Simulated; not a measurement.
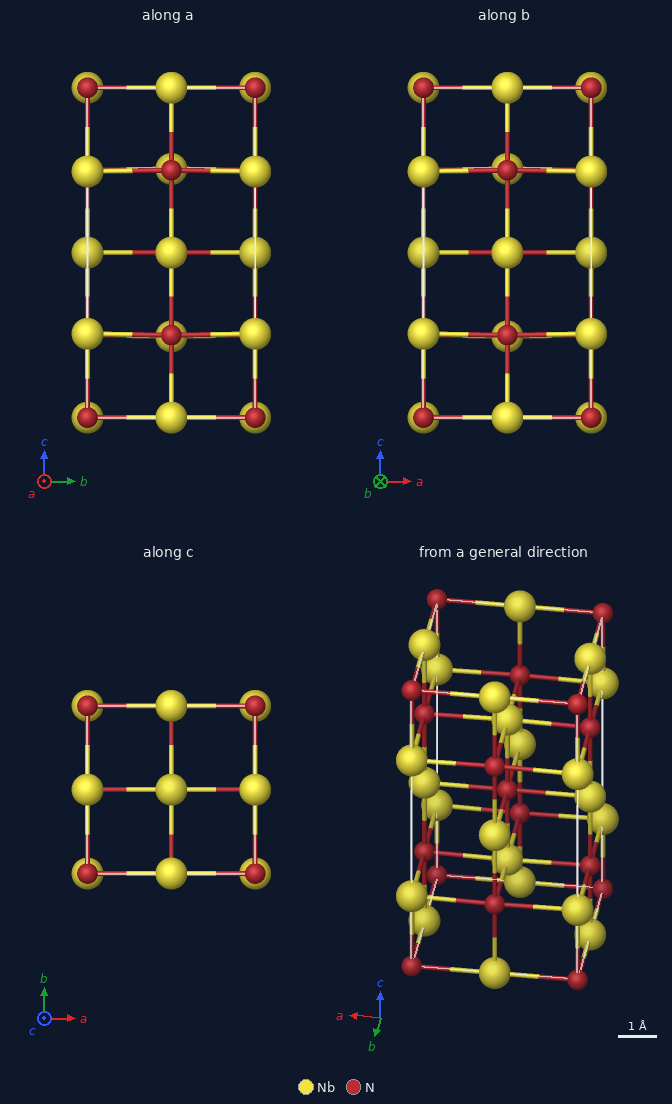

Crystal structure, ball-and-stick style, seen along the a axis, along the b axis, along the c axis and from a general direction. The frame is the conventional unit cell; atoms at its boundary are shown with their periodic copies.

**Formula?**

Nb$_{4}$N$_{3}$. The cell holds 8 Nb, 6 N, counting shared atoms by their share.

**What kind of lattice is this?**

Body-centred tetragonal.

**What is the coordination of N?**

Each N has six Nb in an octahedral arrangement at about 2.2 Å.

**How do the bonded atoms link up through the crystal?**

The bonds build a three-dimensional framework.

Origin of the cell: a structure listed in the Materials Project. Earlier steps of the study may have refined or changed the cell and positions. It was the input of a calculation with the program.

At this level of theory the cell isn't at rest (stretched, at -5 GPa), so its distances can differ from those at equilibrium, the more so the softer the solid.

The PBE single point behind this (7 atoms in its input) took 5.5 s of wall time on one thread of Arm Neoverse V1, with a peak memory of 0.38 GiB. The host was shared, and the program was a development build.
